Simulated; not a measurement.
# What a change does: single-point calculation on Ru

System: Ru (6 atoms in the cell).
Method of run 1: DFT PBE, scalar-relativistic, plane waves, PAW, no spin polarisation.

The structure derives from a Materials Project entry. Text and figures count atoms from 1; the logs count them from 0 in places.

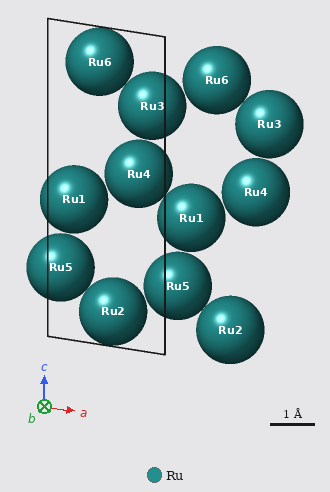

Figure 1. The structure (spheres-only view of the reduced cell, repeated 2 × 1 × 1, along the b axis; atoms are numbered from 1 in the order of the input).

## Input, run 1
```yaml
crystal:
  lattice:
    - [4.2142065354, 0.0, 0.0]
    - [0.0, 8.4284128716, -0.001832032]
    - [0.0, 1.4042274264, 2.3447954556]
  atoms:
    - { symbol: Ru, position: [0.25, 0.443725867, 0.3368414081] }
    - { symbol: Ru, position: [0.25, 0.1103925337, 0.3368414081] }
    - { symbol: Ru, position: [0.25, 0.7770592003, 0.3368414081] }
    - { symbol: Ru, position: [0.75, 0.556274133, 0.6631585919] }
    - { symbol: Ru, position: [0.75, 0.2229407997, 0.6631585919] }
    - { symbol: Ru, position: [0.75, 0.8896074663, 0.6631585919] }
basis:
  ecutwfc: 420
kpoints:
  mp_grid: { grid: [8, 4, 15] }
hamiltonian:
  xc: pbe
scf:
  occupations: { method: gaussian, width: 0.1 }
output:
  forces: true
  stress: true
  eigenvalues: true
```

Command:
```bash
dft run input.yaml --threads 8 --pin off --max-ram 20480MiB --backend cpu --events-out ev --progress --plain --runs-dir out
```

Hardware: 8 threads of Intel Xeon @ 2.50GHz (Skylake/Cascade Lake), 192 GiB of memory available, shared host.

## Output, shortened to warnings, some set-up lines, iterations and results (run 1)
```
Basis set: ecut = 420 eV, 1651 PW (Γ), exchange–correlation on 60×120×40 points (8 copies of the dense FFT grid, shifted against one another)
Symmetry: 12 space group operations
k-points: 155 of 480
Initial density: superposition of atomic densities (neutral atoms: chi_scale 0, normalization atom), corrected by the library's trained network
[...]
SCF iter   1: F=—  HF=-35272.005407 eV  |F-HF|=—  |Δ(HF+E_count)|=         —  Δρ=6.65e-3  dr2=7.80e-3  ethr=1.77e-3  ⟨swp⟩=5.2  Hψ=28208  notcnv=0
SCF iter   2: F=—  HF=-35272.014792 eV  |F-HF|=—  |Δ(HF+E_count)|=   9.39e-3  Δρ=3.91e-3  dr2=2.77e-3  ethr=8.12e-6  ⟨swp⟩=2.1  Hψ=16226  notcnv=0
SCF iter   3: F=—  HF=-35272.018229 eV  |F-HF|=—  |Δ(HF+E_count)|=   3.44e-3  Δρ=2.77e-4  dr2=3.25e-5  ethr=2.89e-6  ⟨swp⟩=2.0  Hψ=12113  notcnv=0
SCF iter   4: F=—  HF=-35272.018140 eV  |F-HF|=—  |Δ(HF+E_count)|=   8.84e-5  Δρ=6.62e-5  dr2=2.36e-6  ethr=3.38e-8  ⟨swp⟩=2.0  Hψ=16052  notcnv=0
SCF iter   5: F=—  HF=-35272.018140 eV  |F-HF|=—  |Δ(HF+E_count)|=   9.59e-8  Δρ=2.05e-5  dr2=2.89e-7  ethr=2.46e-9  ⟨swp⟩=2.4  Hψ=12271  notcnv=0
SCF iter   6: F=-35272.018140 eV  HF=-35272.018140 eV  |F-HF|=3.38e-9  |Δ(HF+E_count)|=   4.92e-8  Δρ=3.78e-6  dr2=9.26e-9  ethr=1.04e-10  ⟨swp⟩=7.1  Hψ=31098  notcnv=0
SCF 1 converged in 6 iterations: F = -35272.018140 eV  dr2 = 9.26e-9
SCF converged after 6 iterations
Free energy (F): -35272.018140 eV
Harris-Foulkes:  -35272.018140 eV  (|F-HF|=3.38e-9)
Internal energy: -35271.994395 eV  (E = F + TS)
E sigma→0 (E₀):  -35272.006267 eV
Entropy (-TS):   -0.023746 eV (-3.958 meV/atom)
Fermi energy:    22.905071 eV
--- Per-component energies (eV) ---
  E_band       = -373.413298
  E_kinetic    = 3081.734256
  E_local      = -7699.151564  (includes V_loc(G=0)·N_el)
  E_nonlocal   = 2057.534128
  E_hartree    = 2474.947301
  E_xc         = -1142.411407
  E_vxc        = -1434.178658  (∫ρ·V_xc dr)
  E_paw        = -20763.890525  (= ΣΔE_a)
  E_vpaw       = -1329.241712  (= ΣTr[D̂ρ^β])
  E_aug_tail   = -0.001137  (compensation charges beyond the density's cutoff)
  E_ewald      = -13280.755446
  E_smearing   = -0.023746  (= −TS)
  E_closure    = 0.000000  (closes the sum)
  Σ components = -35272.018140   (vs F -35272.018140, Δ=0.00e0)
--- Forces (eV/Å), atoms counted from 1 ---
  atom   1  Ru    -0.00000000    -0.00021443    -0.00220918
  atom   2  Ru    -0.00000000    -0.00021443    -0.00220918
  atom   3  Ru     0.00000000    -0.00021443    -0.00220918
  atom   4  Ru     0.00000000     0.00021443     0.00220918
  atom   5  Ru    -0.00000000     0.00021443     0.00220918
  atom   6  Ru     0.00000000     0.00021443     0.00220918
  max |Σ_I F_I| component: 1.73e-18 eV/Å
--- Stress (GPa, compression-positive) ---
        7.239025      -0.000000       0.000000
        0.000000     -11.995634       0.005301
        0.000000       0.005301       0.003732
  P = ⅓ Tr σ = -1.5843 GPa (-15.843 kbar)
```

The input of run 2 differs as follows (lines with − go, lines with + come):
```diff
-  ecutwfc: 420
+  ecutrho_ratio: 9
-  mp_grid: { grid: [8, 4, 15] }
+  mp_grid: { grid: [3, 1, 5] }
+accuracy: medium
```

What does this change do to the results?

The free energy of run 2 is 132.9 meV per atom higher, the joint effect of these numerical settings, which can't be told apart here. The pressure goes from −1.58 to 0.75 GPa. The largest force goes from 0.002 to 0.475 eV/Å. The number of SCF iterations is the same. The irreducible k-points go from 155 to 6.

## Output, shortened to warnings, some set-up lines, iterations and results (run 2)
```
Basis set: ecut = 420 eV, 1651 PW (Γ), exchange–correlation on 90×180×60 points (8 copies of the dense FFT grid, shifted against one another)
Symmetry: 12 space group operations
k-points: 6 of 15
Initial density: superposition of atomic densities (neutral atoms: chi_scale 0, normalization atom), corrected by the library's trained network
[...]
SCF iter   1: F=—  HF=-35271.216948 eV  |F-HF|=—  |Δ(HF+E_count)|=         —  Δρ=1.33e-2  dr2=3.50e-2  ethr=1.77e-3  ⟨swp⟩=5.0  Hψ=1116  notcnv=0
SCF iter   2: F=—  HF=-35271.219569 eV  |F-HF|=—  |Δ(HF+E_count)|=   2.62e-3  Δρ=7.09e-3  dr2=1.04e-2  ethr=3.65e-5  ⟨swp⟩=2.0  Hψ=560  notcnv=0
SCF iter   3: F=—  HF=-35271.220872 eV  |F-HF|=—  |Δ(HF+E_count)|=   1.30e-3  Δρ=7.03e-4  dr2=1.59e-4  ethr=1.08e-5  ⟨swp⟩=2.3  Hψ=519  notcnv=0
SCF iter   4: F=—  HF=-35271.220892 eV  |F-HF|=—  |Δ(HF+E_count)|=   2.00e-5  Δρ=1.15e-4  dr2=5.53e-6  ethr=1.66e-7  ⟨swp⟩=2.5  Hψ=589  notcnv=0
SCF iter   5: F=—  HF=-35271.220882 eV  |F-HF|=—  |Δ(HF+E_count)|=   1.01e-5  Δρ=3.28e-5  dr2=5.61e-7  ethr=5.76e-9  ⟨swp⟩=2.5  Hψ=605  notcnv=0
SCF iter   6: F=-35271.220882 eV  HF=-35271.220882 eV  |F-HF|=4.34e-9  |Δ(HF+E_count)|=   9.40e-8  Δρ=7.95e-6  dr2=2.86e-8  ethr=1.04e-10  ⟨swp⟩=5.2  Hψ=1245  notcnv=0
SCF 1 converged in 6 iterations: F = -35271.220882 eV  dr2 = 2.86e-8
SCF converged after 6 iterations
Free energy (F): -35271.220882 eV
Harris-Foulkes:  -35271.220882 eV  (|F-HF|=4.34e-9)
Internal energy: -35271.202115 eV  (E = F + TS)
E sigma→0 (E₀):  -35271.211499 eV
Entropy (-TS):   -0.018767 eV (-3.128 meV/atom)
Fermi energy:    22.821441 eV
--- Per-component energies (eV) ---
  E_band       = -372.469050
  E_kinetic    = 3082.116309
  E_local      = -7699.350797  (includes V_loc(G=0)·N_el)
  E_nonlocal   = 2058.109960
  E_hartree    = 2475.074804
  E_xc         = -1142.365145
  E_vxc        = -1434.113826  (∫ρ·V_xc dr)
  E_paw        = -20764.031975  (= ΣΔE_a)
  E_vpaw       = -1329.382745  (= ΣTr[D̂ρ^β])
  E_aug_tail   = 0.000175  (compensation charges beyond the density's cutoff)
  E_ewald      = -13280.755446
  E_smearing   = -0.018767  (= −TS)
  E_closure    = -0.000000  (closes the sum)
  Σ components = -35271.220882   (vs F -35271.220882, Δ=0.00e0)
--- Forces (eV/Å), atoms counted from 1 ---
  atom   1  Ru     0.00000000    -0.01553407     0.47476722
  atom   2  Ru     0.00000000    -0.01553407     0.47476722
  atom   3  Ru    -0.00000000    -0.01553407     0.47476722
  atom   4  Ru     0.00000000     0.01553407    -0.47476722
  atom   5  Ru    -0.00000000     0.01553407    -0.47476722
  atom   6  Ru     0.00000000     0.01553407    -0.47476722
  max |Σ_I F_I| component: 2.22e-16 eV/Å
--- Stress (GPa, compression-positive) ---
        4.825806      -0.000000      -0.000000
        0.000000       6.841758      -2.063083
        0.000000      -2.063082      -9.416366
  P = ⅓ Tr σ = 0.7504 GPa (7.504 kbar)
```

## The two runs side by side

```tsv
quantity	run 1	run 2
outcome	converged	converged
free energy per atom (eV)	−5878.6697	−5878.5368
energy per atom, smearing taken to zero (eV)	−5878.6677	−5878.5352
gap on the mesh (eV)	0.00	0.00
pressure (GPa)	−1.58	0.75
largest force (eV/Å)	0.002	0.475
SCF iterations	6	6
irreducible k-points	155	6
plane waves at Γ	1651	1651
wall time (shared host)	6.5 s	0.63 s
```

For run 2: These settings are looser than, or depart from, a standard set-up, so the numbers are not reference values for this system.
